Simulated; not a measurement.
## What a change does: single-point calculation on Au

System: Au (1 atom in the cell).
Method of the first run: DFT PBEsol, scalar-relativistic, plane waves, PAW, no spin polarisation.

The structure was made by swapping elements on the sites of another compound; it need not be a known phase. Text and figures count atoms from 1; the logs count them from 0 in places.

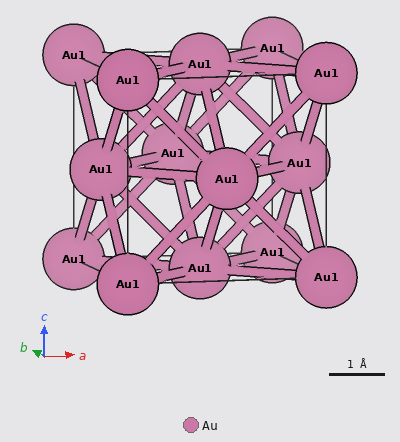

**Figure 1.** The structure (ball-and-stick view of the cell 4 times as large as that of the calculation, set on its symmetry axes, seen slightly off an axis; atoms are numbered from 1 in the order of the input).

### Input, the first run
```yaml
crystal:
  lattice:
    - [0.0, 1.874402432, 1.874402432]
    - [1.874402432, 0.0, 1.874402432]
    - [1.874402432, 1.874402432, 0.0]
  atoms:
    - { symbol: Au, position: [0.0, 0.0, 0.0] }
basis:
  ecutwfc: 420
kpoints:
  mp_grid: { grid: [8, 8, 8] }
hamiltonian:
  xc: pbesol
scf:
  occupations: { method: gaussian, width: 0.1 }
output:
  forces: true
  stress: true
  eigenvalues: true
```

Launched with:
```bash
dft run input.yaml --threads 1 --pin off --max-ram 1331MiB --backend cpu --events-out ev --progress --plain --runs-dir out
```

Hardware: 1 thread of an x86-64 CPU, shared host.

### Output, shortened to warnings, some set-up lines, iterations and results (the first run)
```
Basis set: ecut = 420 eV, 259 PW (Γ), exchange–correlation on 36×36×36 points (8 copies of the dense FFT grid, shifted against one another)
Symmetry: 48 space group operations
k-points: 29 of 512
Initial density: superposition of atomic densities (neutral atoms: chi_scale 0, normalization atom), corrected by the library's trained network
[...]
SCF iter   1: F=—  HF=-13006.191965 eV  |F-HF|=—  |Δ(HF+E_count)|=         —  Δρ=1.02e-2  dr2=1.23e-2  ethr=1.77e-3  ⟨swp⟩=4.9  Hψ=2091  notcnv=0
SCF iter   2: F=—  HF=-13006.187731 eV  |F-HF|=—  |Δ(HF+E_count)|=   4.23e-3  Δρ=2.60e-3  dr2=3.83e-4  ethr=6.47e-5  ⟨swp⟩=2.4  Hψ=771  notcnv=0
SCF iter   3: F=—  HF=-13006.187627 eV  |F-HF|=—  |Δ(HF+E_count)|=   1.04e-4  Δρ=1.04e-3  dr2=3.72e-5  ethr=2.01e-6  ⟨swp⟩=2.5  Hψ=648  notcnv=0
SCF iter   4: F=—  HF=-13006.187638 eV  |F-HF|=—  |Δ(HF+E_count)|=   1.05e-5  Δρ=7.59e-5  dr2=2.28e-7  ethr=1.96e-7  ⟨swp⟩=2.9  Hψ=667  notcnv=0
SCF iter   5: F=-13006.187638 eV  HF=-13006.187638 eV  |F-HF|=3.38e-9  |Δ(HF+E_count)|=   4.50e-7  Δρ=1.48e-5  dr2=8.57e-9  ethr=1.20e-9  ⟨swp⟩=2.0  Hψ=676  notcnv=0
SCF iter   6: F=-13006.187638 eV  HF=-13006.187638 eV  |F-HF|=7.64e-11  |Δ(HF+E_count)|=   1.06e-9  Δρ=2.39e-6  dr2=1.39e-10  ethr=4.51e-11  ⟨swp⟩=2.3  Hψ=1338  notcnv=0
SCF 1 converged in 6 iterations: F = -13006.187638 eV  dr2 = 1.39e-10
SCF converged after 6 iterations
Free energy (F): -13006.187638 eV
Harris-Foulkes:  -13006.187638 eV  (|F-HF|=7.64e-11)
Internal energy: -13006.179274 eV  (E = F + TS)
E sigma→0 (E₀):  -13006.183456 eV
Entropy (-TS):   -0.008365 eV (-8.365 meV/atom)
Fermi energy:    28.854774 eV
--- Per-component energies (eV) ---
  E_band       = -79.379008
  E_kinetic    = 613.963979
  E_local      = -1318.034731  (includes V_loc(G=0)·N_el)
  E_nonlocal   = 77.688442
  E_hartree    = 595.418710
  E_xc         = -230.435958
  E_vxc        = -279.753932  (∫ρ·V_xc dr)
  E_paw        = -9566.296140  (= ΣΔE_a)
  E_vpaw       = -364.081741  (= ΣTr[D̂ρ^β])
  E_aug_tail   = 0.001400  (compensation charges beyond the density's cutoff)
  E_ewald      = -3178.794454
  E_core_change = 0.309479  (= ΣΔE_core)
  E_smearing   = -0.008365  (= −TS)
  E_closure    = -0.000000  (closes the sum)
  Σ components = -13006.187638   (vs F -13006.187638, Δ=0.00e0)
--- Forces (eV/Å), atoms counted from 1 ---
  atom   1  Au     0.00000000     0.00000000     0.00000000
  max |Σ_I F_I| component: 8.63e-32 eV/Å
--- Stress (GPa, compression-positive) ---
       93.505687      -0.000000       0.000000
       -0.000000      93.505687      -0.000000
       -0.000000      -0.000000      93.505687
  P = ⅓ Tr σ = 93.5057 GPa (935.057 kbar)
```

The second run used a changed input.

### The two runs side by side

```csv
quantity,the first run,the second run
outcome,converged,converged
free energy per atom (eV),−13006.1876,−13006.2616
"energy per atom, smearing taken to zero (eV)",−13006.1835,−13006.2609
gap on the mesh (eV),0.00,0.00
pressure (GPa),93.51,92.29
largest force (eV/Å),0.000,0.000
SCF iterations,6,6
irreducible k-points,29,256
plane waves at Γ,259,259
wall time (shared host),1.5 s,6.1 s
```

Which change of the input explains these differences?

The change (lines with − go, lines with + come):
```diff
-  mp_grid: { grid: [8, 8, 8] }
+  mp_grid: { grid: [20, 20, 20] }
```

The free energy of the second run is 73.9 meV per atom lower, which measures how much it depends on this numerical setting. The pressure goes from 93.51 to 92.29 GPa. The number of SCF iterations is the same. The irreducible k-points go from 29 to 256.

### Output, shortened to warnings, some set-up lines, iterations and results (the second run)
```
Basis set: ecut = 420 eV, 259 PW (Γ), exchange–correlation on 36×36×36 points (8 copies of the dense FFT grid, shifted against one another)
Symmetry: 48 space group operations
k-points: 256 of 8000
Initial density: superposition of atomic densities (neutral atoms: chi_scale 0, normalization atom), corrected by the library's trained network
[...]
SCF iter   1: F=—  HF=-13006.265588 eV  |F-HF|=—  |Δ(HF+E_count)|=         —  Δρ=9.66e-3  dr2=1.08e-2  ethr=1.77e-3  ⟨swp⟩=4.9  Hψ=18509  notcnv=0
SCF iter   2: F=—  HF=-13006.261605 eV  |F-HF|=—  |Δ(HF+E_count)|=   3.98e-3  Δρ=2.21e-3  dr2=2.02e-4  ethr=5.69e-5  ⟨swp⟩=2.6  Hψ=6816  notcnv=0
SCF iter   3: F=—  HF=-13006.261563 eV  |F-HF|=—  |Δ(HF+E_count)|=   4.21e-5  Δρ=9.54e-4  dr2=3.05e-5  ethr=1.06e-6  ⟨swp⟩=2.4  Hψ=5702  notcnv=0
SCF iter   4: F=—  HF=-13006.261567 eV  |F-HF|=—  |Δ(HF+E_count)|=   4.44e-6  Δρ=8.18e-5  dr2=1.39e-7  ethr=1.60e-7  ⟨swp⟩=3.0  Hψ=5931  notcnv=0
SCF iter   5: F=-13006.261568 eV  HF=-13006.261568 eV  |F-HF|=3.64e-11  |Δ(HF+E_count)|=   5.09e-7  Δρ=1.38e-5  dr2=5.34e-9  ethr=7.30e-10  ⟨swp⟩=2.0  Hψ=5934  notcnv=0
SCF iter   6: F=-13006.261568 eV  HF=-13006.261568 eV  |F-HF|=5.64e-11  |Δ(HF+E_count)|=  4.71e-10  Δρ=2.13e-6  dr2=1.07e-10  ethr=2.81e-11  ⟨swp⟩=2.9  Hψ=11077  notcnv=0
SCF 1 converged in 6 iterations: F = -13006.261568 eV  dr2 = 1.07e-10
SCF converged after 6 iterations
Free energy (F): -13006.261568 eV
Harris-Foulkes:  -13006.261568 eV  (|F-HF|=5.64e-11)
Internal energy: -13006.260325 eV  (E = F + TS)
E sigma→0 (E₀):  -13006.260946 eV
Entropy (-TS):   -0.001243 eV (-1.243 meV/atom)
Fermi energy:    28.838847 eV
--- Per-component energies (eV) ---
  E_band       = -79.440456
  E_kinetic    = 613.889502
  E_local      = -1318.048876  (includes V_loc(G=0)·N_el)
  E_nonlocal   = 77.670879
  E_hartree    = 595.427043
  E_xc         = -230.428780
  E_vxc        = -279.744820  (∫ρ·V_xc dr)
  E_paw        = -9566.286518  (= ΣΔE_a)
  E_vpaw       = -364.062577  (= ΣTr[D̂ρ^β])
  E_aug_tail   = 0.001400  (compensation charges beyond the density's cutoff)
  E_ewald      = -3178.794454
  E_core_change = 0.309479  (= ΣΔE_core)
  E_smearing   = -0.001243  (= −TS)
  E_closure    = 0.000000  (closes the sum)
  Σ components = -13006.261568   (vs F -13006.261568, Δ=0.00e0)
--- Forces (eV/Å), atoms counted from 1 ---
  atom   1  Au     0.00000000     0.00000000     0.00000000
  max |Σ_I F_I| component: 1.36e-31 eV/Å
--- Stress (GPa, compression-positive) ---
       92.288589      -0.000000      -0.000000
        0.000000      92.288589       0.000000
       -0.000000      -0.000000      92.288589
  P = ⅓ Tr σ = 92.2886 GPa (922.886 kbar)
```

For both runs: Spin–orbit coupling is left out, which matters for Au. For the first run: The cell is under a pressure of 94 GPa at this level, so it is not at its volume of zero pressure. For the second run: The cell is under a pressure of 92 GPa at this level, so it is not at its volume of zero pressure.
